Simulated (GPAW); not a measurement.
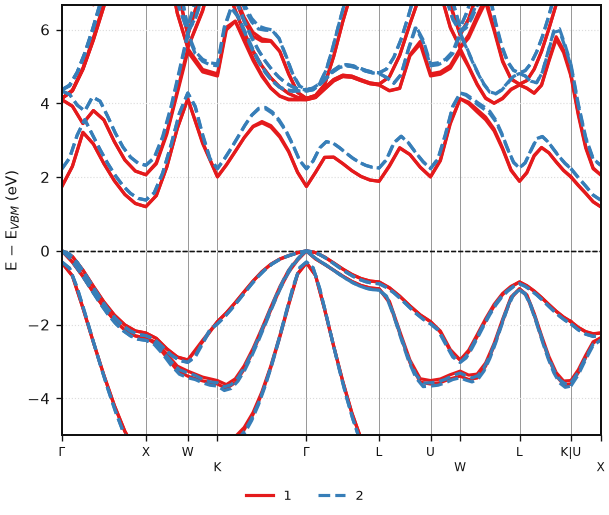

Band structures of zincblende AlAs, space group F-43m, 2 atoms in the primitive cell (cubic a = 5.661 Å), by two methods on the same cell. Each is counted from its own valence-band top.

Q: Which curve is which? The methods: LDA+SOC, M06-L+SOC.

A: 1 is LDA+SOC; 2 is M06-L+SOC. LDA+SOC gives a gap of 1.20 eV along the path and M06-L+SOC gives a gap of 1.38 eV along the path.

Settings. LDA+SOC: the program's PAW data sets (release 1.2.1) made for this functional, spin-orbit coupling, no magnetisation, 4×4×4 k mesh, 600 eV cutoff, Fermi-Dirac smearing of 0.05 eV (GPAW). M06-L+SOC: GPAW PAW data sets (gpaw-data 1.2.1), spin-orbit coupling, no magnetisation, 8×8×8 k mesh, 600 eV cutoff, Fermi-Dirac smearing of 0.05 eV (GPAW).

Bands are joined in order of energy. This program's spin-orbit splittings come out too wide for heavy elements. LDA+SOC: the k mesh is coarse, so the values aren't converged. LDA, GGA and most meta-GGA functionals understate gaps. M06-L+SOC: spin-orbit coupling was added after a scalar SCF, so levels and gaps hold it while energy, forces, pressure and moments don't. M06-L+SOC: the PAW data sets were made with another functional.

Wall-clock times with 2 atoms in the input: M06-L band structure, 69 s on one thread of Intel Xeon 6975P-C (Granite Rapids); LDA band structure with spin-orbit coupling, 6.1 min on one thread of Intel Xeon Platinum 8488C (Sapphire Rapids). The times give a sense of scale, and aren't a controlled comparison. The hosts were shared with other jobs, which can slow a run.
